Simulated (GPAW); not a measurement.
# TaRu (Pm-3m) in GPAW: notebook, part 3 of 3

GPAW 26.7.0. The steps go on from the part before.

## Step 4: Equation of state, LDA

Input file run.py:

```python
from ase import Atoms
from ase.eos import EquationOfState
from ase.io import Trajectory
from ase.units import GPa
from gpaw import GPAW, PW

atoms = Atoms(['Ta', 'Ru'],
              cell=[[3.187, 0.0, 0.0],
                    [0.0, 3.187, 0.0],
                    [0.0, 0.0, 3.187]],
              scaled_positions=[[0.5, 0.5, 0.5],
                                [0.0, 0.0, 0.0]],
              pbc=True)

traj = Trajectory('eos.traj', 'w')
volumes, energies = [], []
for x in [0.94, 0.96, 0.98, 1.0, 1.02, 1.04, 1.06]:
    a = atoms.copy()
    a.set_cell(atoms.cell * x**(1 / 3), scale_atoms=True)
    calc = GPAW(mode=PW(600),
                xc='LDA',
                kpts={'size': (8, 8, 8), 'gamma': True},
                occupations={'name': 'fermi-dirac', 'width': 0.05},
                nbands=28,
                convergence={'density': 1e-05, 'energy': 1e-05},
                maxiter=150,
                txt=f'eos-{x:.2f}.txt')
    a.calc = calc
    energies.append(a.get_potential_energy(force_consistent=True))
    volumes.append(a.get_volume())
    p = -a.get_stress()[:3].mean() / GPa
    calc.write(f'eos-{x:.2f}.gpw')
    traj.write(a)
    print(f'{x:.2f} {volumes[-1]:10.4f} A^3 {energies[-1]:14.6f} eV {p:9.3f} GPa', flush=True)

v0, e0, B = EquationOfState(volumes, energies, eos='birchmurnaghan').fit()
print(f'V0 = {v0:.4f} A^3, E0 = {e0:.6f} eV, B0 = {B / GPa:.2f} GPa')
```

Potentials or basis: the program's PAW data sets (release 1.2.1) made for this functional, pw.

Started as:

```
$ OMP_NUM_THREADS=1 python run.py
```

Output:

```text
__  _  _
 | _ |_)|_||  |
 |__||  | ||/\| - 26.7.0

Input parameters:
  mode=PW(ecut=600.0),
  convergence={'density': 1e-05, 'energy': 1e-05},
  kpts=MonkhorstPack(size=(8, 8, 8), gamma=True),
  maxiter=150,
  nbands=28,
  occupations=Occupations(name='fermi-dirac', width=0.05),
  xc=XC(name='LDA')

Diagonalizing LCAO Hamiltonian
Converting LCAO to pw mode
   .-------.
  /|       |
 * |       |
 | |  Ta   |
 | .-------.
 |/       /
 Ru------*

Atoms  # Å, Bohr magnetons
|   | symbol |        x |        y |        z |    initial magnetic moments |
|---|--------|----------|----------|----------|-----------------------------|
| 0 |     Ta | 1.560970 | 1.560970 | 1.560970 | ( 0.0000,  0.0000,  0.0000) |
| 1 |     Ru | 0.000000 | 0.000000 | 0.000000 | ( 0.0000,  0.0000,  0.0000) |

Unit cell  # Å
| periodic |        x |        y |        z |  lengths |    angles |
|----------|----------|----------|----------|----------|-----------|
|      yes | 3.121941 | 0.000000 | 0.000000 | 3.121941 | 90.000000 |
|      yes | 0.000000 | 3.121941 | 0.000000 | 3.121941 | 90.000000 |
|      yes | 0.000000 | 0.000000 | 3.121941 | 3.121941 | 90.000000 |

Number of symmetries: 48
Symmetry operations  # r_c * U_cc + t_c -> r_c
|    | kind |            matrix            |
|----|------|------------------------------|
|  0 |  E   |  1, 0, 0,  0, 1, 0,  0, 0, 1 |
|  1 |  σ   |  1, 0, 0,  0, 1, 0,  0, 0,-1 |
|  2 |  σ   |  1, 0, 0,  0, 0, 1,  0, 1, 0 |
|  3 |  C4  |  1, 0, 0,  0, 0, 1,  0,-1, 0 |
|  4 |  C4  |  1, 0, 0,  0, 0,-1,  0, 1, 0 |
|  5 |  σ   |  1, 0, 0,  0, 0,-1,  0,-1, 0 |
|  6 |  σ   |  1, 0, 0,  0,-1, 0,  0, 0, 1 |
|  7 |  C2  |  1, 0, 0,  0,-1, 0,  0, 0,-1 |
|  8 |  σ   |  0, 1, 0,  1, 0, 0,  0, 0, 1 |
|  9 |  C2  |  0, 1, 0,  1, 0, 0,  0, 0,-1 |
| 10 |  C3  |  0, 1, 0,  0, 0, 1,  1, 0, 0 |
| 11 |  S6  |  0, 1, 0,  0, 0, 1, -1, 0, 0 |
| 12 |  S6  |  0, 1, 0,  0, 0,-1,  1, 0, 0 |
| 13 |  C3  |  0, 1, 0,  0, 0,-1, -1, 0, 0 |
| 14 |  C4  |  0, 1, 0, -1, 0, 0,  0, 0, 1 |
| 15 |  S4  |  0, 1, 0, -1, 0, 0,  0, 0,-1 |
| 16 |  C3  |  0, 0, 1,  1, 0, 0,  0, 1, 0 |
| 17 |  S6  |  0, 0, 1,  1, 0, 0,  0,-1, 0 |
| 18 |  σ   |  0, 0, 1,  0, 1, 0,  1, 0, 0 |
| 19 |  C4  |  0, 0, 1,  0, 1, 0, -1, 0, 0 |
| 20 |  C2  |  0, 0, 1,  0,-1, 0,  1, 0, 0 |
| 21 |  S4  |  0, 0, 1,  0,-1, 0, -1, 0, 0 |
| 22 |  S6  |  0, 0, 1, -1, 0, 0,  0, 1, 0 |
| 23 |  C3  |  0, 0, 1, -1, 0, 0,  0,-1, 0 |
| 24 |  S6  |  0, 0,-1,  1, 0, 0,  0, 1, 0 |
| 25 |  C3  |  0, 0,-1,  1, 0, 0,  0,-1, 0 |
| 26 |  C4  |  0, 0,-1,  0, 1, 0,  1, 0, 0 |
| 27 |  σ   |  0, 0,-1,  0, 1, 0, -1, 0, 0 |
| 28 |  S4  |  0, 0,-1,  0,-1, 0,  1, 0, 0 |
[... 96 lines left out ...]
    core:    28
    charge:  0.0  # [|e|]
    compensation charges:
      type: gauss
      rc: 0.39  # [Å]
      lmax: 2
    cutoffs:
      filter: 2.16  # [Å]
      core: 1.30  # [Å]
    projectors
    | kind |    occ | energy [eV] | rcut [Å] |
    |------|--------|-------------|----------|
    |   4s |  2.000 |     -76.385 |    1.281 |
    |   5s |  1.000 |      -4.507 |    1.281 |
    |   4p |  6.000 |     -46.536 |    1.286 |
    |   5p |  0.000 |      -1.033 |    1.286 |
    |   4d |  7.000 |      -5.402 |    1.254 |
    |    d |        |      21.810 |    1.254 |

    Using partial waves for Ru as LCAO basis

Reference energy: -547045.734537  # eV

eigensolver:
  PPCG
  Converge bands: occupied
  niter=2

density mixing:
  MSR1-Mixer
  Pratt-step length: 0.05
  Maximum mixing coefficient: 0.75
  Old densities: 10
  SVD Regularization: 0.005
  Good broyden scale: 1.0
  Trust region scale: 1.0
  Backstep threshold: 4.0
  History deletion threshold: 6.0
  Fourier metric: weight=20.0, sigma=0.015

occupation numbers:
  Fermi-Dirac:
    width: 0.0500  # eV

poisson solver:
  ecut: 4800.0  # eV

xc functional:
  name: None

convergence criteria:
- Maximum integral of absolute [dens]ity change: 1e-05 electrons / valence electron
- Maximum [total energy] change in last 3 cyles: 1e-05 eV / valence electron
- Maximum integral of absolute [eigenst]ate change: 4e-08 eV^2 / valence electron
maximum number of iterations: 150

SCF iterations
|iter     | |      energy | eigst |  dens |
|---------|-|-------------|-------|-------|
|iter:   1| |  -23.818374 | +0.14 |       |
|iter:   2| |  -23.279353 | -2.64 | -1.08 |
|iter:   3| |  -22.592856 | -2.18 | -1.17 |
|iter:   4| |  -22.426363 | -2.53 | -1.49 |
|iter:   5| |  -22.400491 | -3.33 | -1.81 |
|iter:   6| |  -22.400290 | -4.31 | -2.30 |
|iter:   7| |  -22.400049 | -5.22 | -2.70 |
|iter:   8| |  -22.400055c| -7.57c| -3.84 |
|iter:   9| |  -22.400056c| -7.87c| -4.23 |
|iter:  10| |  -22.400056c| -8.92c| -5.12c|

Converged in 10 steps
Energy contributions relative to reference atoms: (reference = -547045.734537)

Energy contributions:
  Kinetic:           9.537317
  Coulomb:         -12.968628
  Zero:             -0.480754
  External:          0.000000
  Xc:              -18.474929
  Entropy:          -0.026125
  Spinorbit:         0.000000
  ----------------------------
  Free energy:     -22.413119
  Extrapolated:    -22.400056

dipole moment: (-10.941195, -10.941195, -10.941195)  # |e|*Ang

Fermi level: 13.766
Eigenvalues  # (at kpt = [0.000, 0.000, 0.000])
| band index |      eig [eV] | occ [0-2] |
|------------|---------------|-----------|
|          0 |       -59.303 |     2.000 |
|        ... |               |           |
|          6 |       -21.145 |     2.000 |
|          7 |       -21.145 |     2.000 |
|          8 |         4.720 |     2.000 |
|          9 |         7.493 |     2.000 |
|         10 |         7.493 |     2.000 |
|         11 |        11.268 |     2.000 |
[... 8 lines left out ...]
|         20 |        22.186 |     0.000 |
|         21 |        22.186 |     0.000 |
|        ... |               |           |
|         27 |        34.438 |     0.000 |

No gap
No difference between direct/indirect transitions

Stress tensor  # eV/Ang^3
|        x |        y |        z |
|----------|----------|----------|
| 0.006728 | 0.000000 | 0.000000 |
| 0.000000 | 0.006728 | 0.000000 |
| 0.000000 | 0.000000 | 0.006728 |

# Writing to eos-0.94.gpw (mode='')
```

eos-0.96.txt:

```text
SCF iterations
|iter     | |      energy | eigst |  dens |
|---------|-|-------------|-------|-------|
|iter:   1| |  -23.788300 | +0.13 |       |
|iter:   2| |  -23.254966 | -2.64 | -1.07 |
|iter:   3| |  -22.585229 | -2.19 | -1.17 |
|iter:   4| |  -22.404775 | -2.45 | -1.47 |
|iter:   5| |  -22.385002 | -3.42 | -1.84 |
|iter:   6| |  -22.384830 | -4.28 | -2.30 |
[... 43 lines left out ...]
|         21 |        21.666 |     0.000 |
|        ... |               |           |
|         27 |        33.730 |     0.000 |

No gap
No difference between direct/indirect transitions

Stress tensor  # eV/Ang^3
|        x |        y |        z |
|----------|----------|----------|
| 0.041663 | 0.000000 | 0.000000 |
| 0.000000 | 0.041663 | 0.000000 |
| 0.000000 | 0.000000 | 0.041663 |

# Writing to eos-0.96.gpw (mode='')
```

Run time: 1.9 min. Hardware: 1 thread of Arm Neoverse V2, shared host; peak memory 0.19 GiB.

Results:

```yaml
Equilibrium_volume: "15.17 Å³/atom (rough: see the caveat)"
Bulk_modulus: 283 GPa (rough)
```

Energy against volume, from the lowest point:
```csv
volume (Å³/atom),energy (meV/atom)
15.214,0.00
15.538,7.60
15.861,25.87
16.185,53.77
16.509,90.20
16.833,134.28
17.156,185.18
```

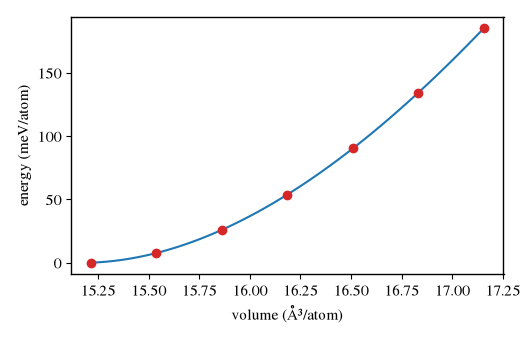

Energy against volume with the fitted curve.

Caveat: the fit and the pressures disagree, or the minimum lies at the end of the range.

## Step 5: The reference run

An earlier run on the cell as given: functional PBEsol; potentials or basis PAW data sets generated in the run's folder for this functional; cutoff 600 eV; basis pw; k mesh 8 × 8 × 8; occupations fermi-dirac, width 0.05 eV; no spin polarisation.

* Pressure: -10.6 GPa
* Band gap on the k mesh: none (metal or under the smearing width)

## Step 6: Overview

```tsv
task	level	potentials or basis	band path	band points	pressure (GPa)
band structure	PBEsol	PAW data sets generated in the run's folder for this functional, pw	GXMGRX,MR	60	-10.6
band structure	LDA	the program's PAW data sets (release 1.2.1) made for this functional, pw	GXMGRX,MR	60	-16.2
equation of state	LDA	the program's PAW data sets (release 1.2.1) made for this functional, pw	-	-	-
single point	PBEsol	PAW data sets generated in the run's folder for this functional, pw	-	-	-10.6
```

Alike in all rows: no spin polarisation; cell as given; k mesh 8 × 8 × 8; cutoff (eV) 600; smearing fermi-dirac 0.05 eV.

Caveats: spin-orbit coupling is left out, which moves the levels of the heavy elements (some runs); the fit and the pressures disagree, or the minimum lies at the end of the range (some runs).

Total energies depend on the potentials used, so only differences within one code and one set of settings carry meaning.
